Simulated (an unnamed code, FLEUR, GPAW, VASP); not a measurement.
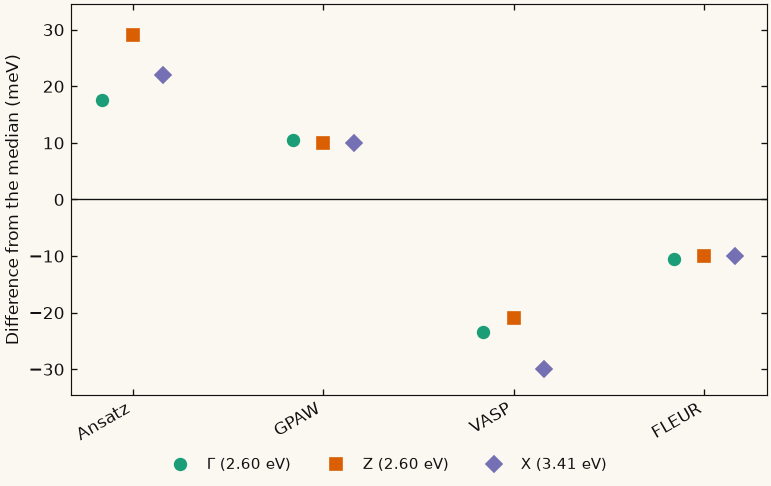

Direct gap at each named k point, for anatase TiO2, space group I4_1/amd (No. 141), 6 atoms in the primitive cell; a = 3.784 Å, c = 9.515 Å (tetragonal axes). Four programs ran PBE (no spin polarisation, no spin-orbit coupling) on the same cell and 10×10×10 k mesh. The plot shows each result less the median of the plane-wave and all-electron runs, which the legend gives. In reduced coordinates of the cell that was run, Z is (0.5, 0.5, −0.5) and X is (0, 0, 0.5). The cell is at 5 GPa in the unnamed code. The smallest gap over all k points computed is less than these values: 2.16 eV in the unnamed code, from the valence top at a point off the named ones to the conduction bottom at Γ.

Q: How well do the programs agree?

A: The plane-wave and all-electron programs (unnamed code, FLEUR, GPAW and VASP) agree within 52 meV at these points.

```
program          kind  valence electrons  Γ (eV)  Z (eV)  X (eV)
 unnamed  plane waves                 48   2.616   2.633   3.428
   GPAW   plane waves                 48   2.609   2.614   3.416
   VASP   plane waves                 48   2.575   2.583   3.376
  FLEUR  all-electron                  –   2.588   2.594   3.396
```

Settings. PseudoDojo stringent (PBE files), 1252 eV cutoff, Fermi-Dirac smearing of 0.05 eV (unnamed code). GPAW PAW data sets (gpaw-data 1.2.1), 800 eV cutoff, Fermi-Dirac smearing of 0.05 eV (GPAW 26.7.0). VASP PAW PBE potentials, release 64 (Ti_sv, O), 520 eV cutoff, Fermi-Dirac smearing of 0.05 eV (VASP 6.6.1). all-electron, Fermi-Dirac smearing of 0.05 eV (FLEUR MaX-R8.1 (later development tree)).

LDA, GGA and most meta-GGA functionals understate gaps.

How long it took:

|  | unnamed code | FLEUR | GPAW | VASP |
| --- | --- | --- | --- | --- |
| wall time | 16 s | – | – | – |
| run on | 2 threads | 1 thread | 1 thread | 1 core |
| processor | Intel Xeon 6975P-C (Granite Rapids) | Arm Neoverse V2 | AMD EPYC 9R14 (Zen 4) | Intel Xeon Platinum 8488C (Sapphire Rapids) |
| launch command | `dft run input.yaml --threads 2 --pin off --max-ram 5120MiB --backend cpu --events-out ev --progress --plain --runs-dir out` | `inpgen -f crystal.txt -profile fastHighL; fleur_MPI` | `OMP_NUM_THREADS=1 python run.py` | `mpirun -np 1 vasp_std > vasp.out` |

Each time is that of a single run on a host shared with other jobs, which can slow it. A run may also have computed things that aren't shown. The unnamed code was a development build.
